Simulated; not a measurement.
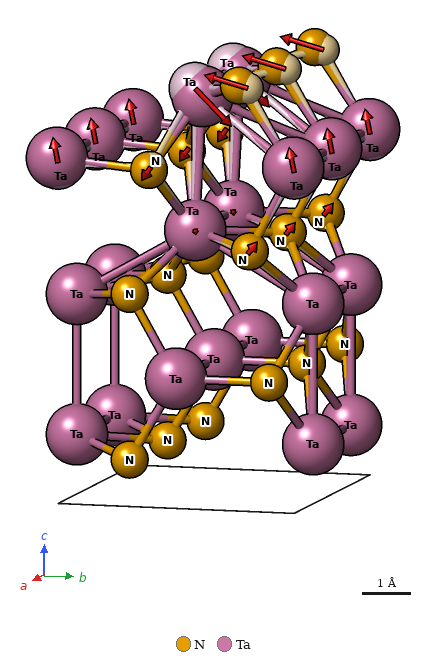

A constrained relaxation of a slab of composition TaN (cut from the P-62m phase). The starting structure is drawn faded, the final one solid; red arrows show the displacements, 5 times their true length.

Style: ball-and-stick. Shown: the 2 × 1 repeat of the cell, outlined in the plane, without the vacuum, slightly off an axis.

Case: clean slab, lower half held. The slab is the (1 0 0) face of TaN. 6 atoms are held fixed.

All numbers below come from DFT PBEsol, scalar-relativistic, plane waves, PAW. Set-up: plane-wave cutoff 420 eV; k-point mesh 10 × 6 × 1; occupations gaussian; smearing width 0.1 eV; no spin polarisation; dipole correction; atoms relaxed in a fixed cell; force threshold 0.03 eV/Å; at most 70 steps.

> What happened in the run?

The largest move is that of a Ta atom, 0.23 Å at 46° to the normal (−c side). Largest moves by element: Ta 0.23 Å, N 0.20 Å. The cell doesn't change. Near-neighbour distances that change, for instance: Ta–Ta 3.322 → 3.061 Å, N–Ta 2.153 → 1.949 Å, Ta–Ta 2.990 → 2.864 Å, Ta–Ta 3.322 → 3.425 Å. Among the angles between lasting bonds that change: Ta–N–Ta 84.5° → 96.0°, Ta–N–Ta 150.3° → 143.1°, Ta–N–Ta 104.9° → 99.0°. The energy falls by 0.704 eV per cell of the calculation in 6 geometry steps. Largest force component left free by the constraints: 3.7 eV/Å at the start, 0.0084 eV/Å at the end. Cost: 3.6 min on 2 threads of Intel(R) Xeon(R) Platinum 8488C (Sapphire Rapids), with other jobs on the host, peak memory 0.88 GiB.
